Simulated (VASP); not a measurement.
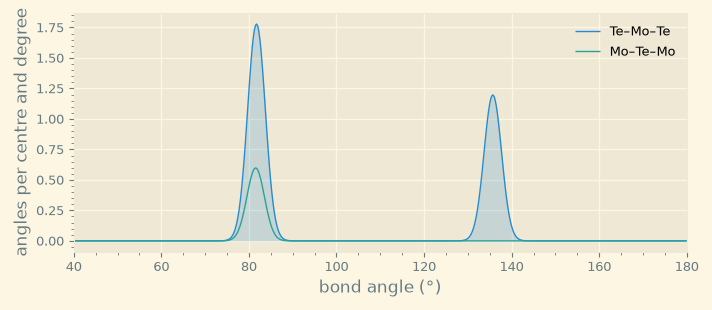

Bond-angle distributions computed from the structure of Te2Mo; each angle is a Gaussian of σ = 2.0°. Bonds counted: Mo–Te up to 3.49 Å. It is based on a cell listed in the Materials Project, as set up for an electronic-structure calculation.

**Give the groups of angles for each curve.**

Te–Mo–Te: 82° (9 per centre); 136° (6 per centre)
Mo–Te–Mo: 82° (3 per centre)

**What coordination geometry do the angles point to, counting the bonds named above alone?**

Mo has 6 Te neighbours in a trigonal prismatic arrangement.

The structure has space group P-3m1 (No. 164); other forms of this composition would give other results.

The PBE single point behind this (12 atoms in its input) took 8.3 min (wall time) on one MPI rank of Intel Xeon 6975P-C (Granite Rapids). Launch command: `mpirun -np 1 vasp_std > vasp.out`. The host was shared with other jobs.
